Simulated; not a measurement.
Si2Mo: several calculations on one system

**1. Relaxation**

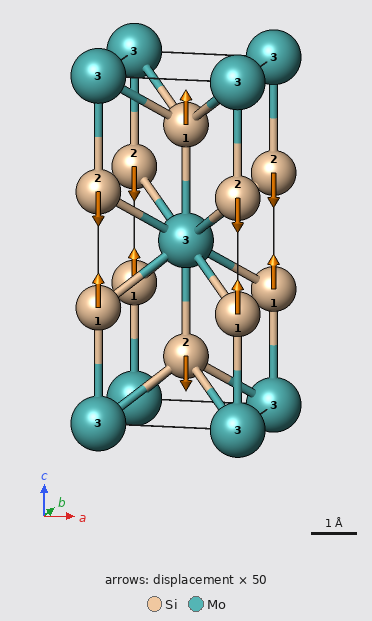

This is a relaxation of crystalline Si₂Mo (set up in I4/mmm). The starting structure is drawn; orange arrows show the displacements (the part carried along by the change of the cell is left out), 50 times their true length.

A ball-and-stick model of the conventional cell (2 times the calculation's cell), seen slightly off an axis. Lengths and directions refer to the drawn axes.

Theory: DFT PBEsol, scalar-relativistic, plane waves, PAW.

Input file:
```yaml
crystal:
  lattice:
    - [-1.6, 1.6, 3.9305]
    - [1.6, -1.6, 3.9305]
    - [1.6, 1.6, -3.9305]
  atoms:
    - { symbol: Si, position: [0.333, 0.333, 0.0] }
    - { symbol: Si, position: [0.667, 0.667, 0.0] }
    - { symbol: Mo, position: [0.0, 0.0, 0.0] }
basis:
  ecutwfc: 420
kpoints:
  mp_grid: { grid: [18, 18, 18] }
hamiltonian:
  xc: pbesol
scf:
  occupations: { method: gaussian, width: 0.1 }
output:
  forces: true
  stress: true
  eigenvalues: true
  write_density: true
  write_potential: true
  elf: true
  volumetric_format: npy
relax:
  adjacent_minimum: "off"
  f_tol: 0.005
  max_steps: 80
  cell: { stress_tol: 0.05 }
```

Run as
```bash
dft run input.yaml --threads 1 --pin off --max-ram 2560MiB --backend cpu --events-out ev --progress --plain --runs-dir out
```

What happened in the run?

The largest moves relative to the cell, 0.016 Å, are those of Si1 and Si2. Si2 goes along −c. Mo stays in place. The drawn cell changes as follows: a = b 3.200 → 3.190 Å (−0.3 %), c 7.861 → 7.821 Å (−0.5 %); the volume changes by −1.1 %. Near-neighbour distances that change, for instance: Si1–Mo3 2.616 → 2.599 Å. The space group stays I4/mmm (No. 139). The energy falls by 9.6 meV per cell of the calculation in 3 accepted moves (4 points after the start). Largest force component: 0.33 eV/Å at the start, 0.0016 eV/Å at the end. The pressure goes from −2.74 to −0.01 GPa. At 1 point the geometry stayed and the basis and grid were re-selected for the new cell (energy shift of 0.1 meV per cell of the calculation at most each time).

**2. Relaxation**

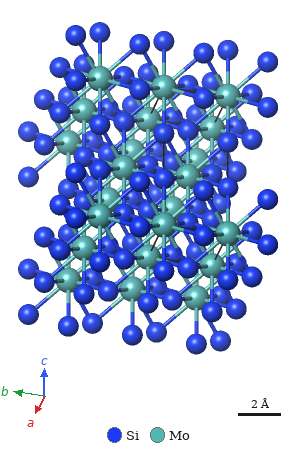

Starting structure of solid Si$_{2}$Mo (set up in Immm). Style: ball-and-stick. Shown: the cell of the calculation, repeated 2 × 2 × 1 with one cell outlined, from a free direction.

Case: uniaxial strain along a of -4.5 %; b, c and atoms relaxed.

The calculation used DFT PBEsol, scalar-relativistic, plane waves, PAW.

The input:
```yaml
crystal:
  lattice:
    - [3.0465170139, 0.0, 0.0]
    - [0.0, 3.225958461, 0.0]
    - [0.0, 0.0, 7.909374584]
  atoms:
    - { symbol: Si, position: [0.0, 0.0, 0.3349767209] }
    - { symbol: Si, position: [0.5, 0.5, 0.1650232791] }
    - { symbol: Si, position: [0.5, 0.5, 0.8349767209] }
    - { symbol: Si, position: [0.0, 0.0, 0.6650232791] }
    - { symbol: Mo, position: [0.0, 0.0, 0.0] }
    - { symbol: Mo, position: [0.5, 0.5, 0.5] }
basis:
  ecutwfc: 420
kpoints:
  mp_grid: { grid: [12, 12, 6] }
hamiltonian:
  xc: pbesol
scf:
  occupations: { method: gaussian, width: 0.1 }
output:
  forces: true
  stress: true
  eigenvalues: true
relax:
  adjacent_minimum: "off"
  f_tol: 0.008
  max_steps: 40
  cell: { stress_tol: 0.015, fix: [a, angles] }
```

Run as
```bash
dft run input.yaml --threads 1 --pin off --max-ram 2560MiB --backend cpu --events-out ev --progress --plain --runs-dir out
```

### Where does the relaxation end?

The energy falls by 0.4 meV per atom in 4 accepted moves (6 points after the start). Largest force component: 0.0033 eV/Å at the start, under 0.0001 eV/Å at the end. Pressure: 5.24 GPa at the start and 5.95 GPa at the end. The SCF was repeated twice at an unchanged geometry on a basis and grid sized afresh for the cell, which shifted the energy by less than 0.05 meV per atom at most. The atoms keep their places relative to the cell (all moves are under 0.005 Å). Cell: a unchanged at 3.047 Å, b 3.226 → 3.232 Å (+0.2 %), c 7.909 → 7.874 Å (−0.4 %). Volume −0.3 %. Some distances before and after: Si1–Mo5 2.649 → 2.637 Å. The space group stays Immm (No. 71). Cost: 2.8 min on 1 thread of Intel(R) Xeon(R) Platinum 8375C CPU @ 2.90GHz (Ice Lake), with other jobs on the host, peak memory 0.65 GiB.

**3. Series**

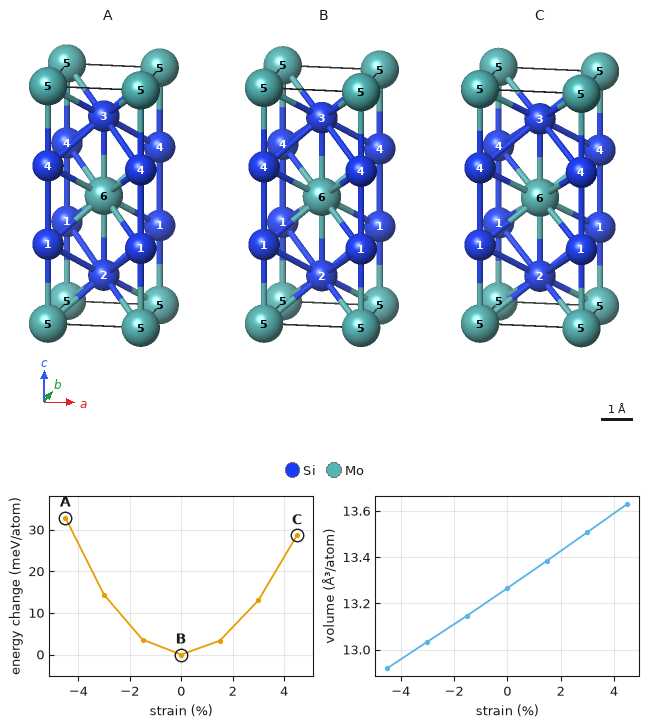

Members of a series of calculations on a crystal of Si2Mo (set up in I4/mmm), marked on the first curve. Style: ball-and-stick. Shown: the cell of the calculation, slightly off an axis.

Theory: DFT PBEsol, scalar-relativistic, plane waves, PAW. Settings: plane-wave cutoff 420 eV; k-point mesh 12 × 12 × 6; occupations gaussian; smearing width 0.1 eV; no spin polarisation.

Which kind of strain is it, and how does the structure respond?

Answer. Uniaxial strain along a; b, c and atoms relaxed. A (strain −4.5 %): energy change 32.9 meV/atom, volume 12.92 Å³ per atom. B (strain 0.0 %): energy change 0.0 meV/atom, volume 13.27 Å³ per atom. C (strain 4.5 %): energy change 28.7 meV/atom, volume 13.63 Å³ per atom. The rest compares A with C. The volume changes by +5.5 %, with a 3.047 → 3.334 Å (+9.4 %), b 3.232 → 3.154 Å (−2.4 %), c 7.874 → 7.777 Å (−1.2 %). Near-neighbour distances before and after: Si–Si 2.594 → 2.561 to 2.651 Å, Mo–Si 2.573 → 2.628 Å, Mo–Si 2.637 → 2.608 Å.
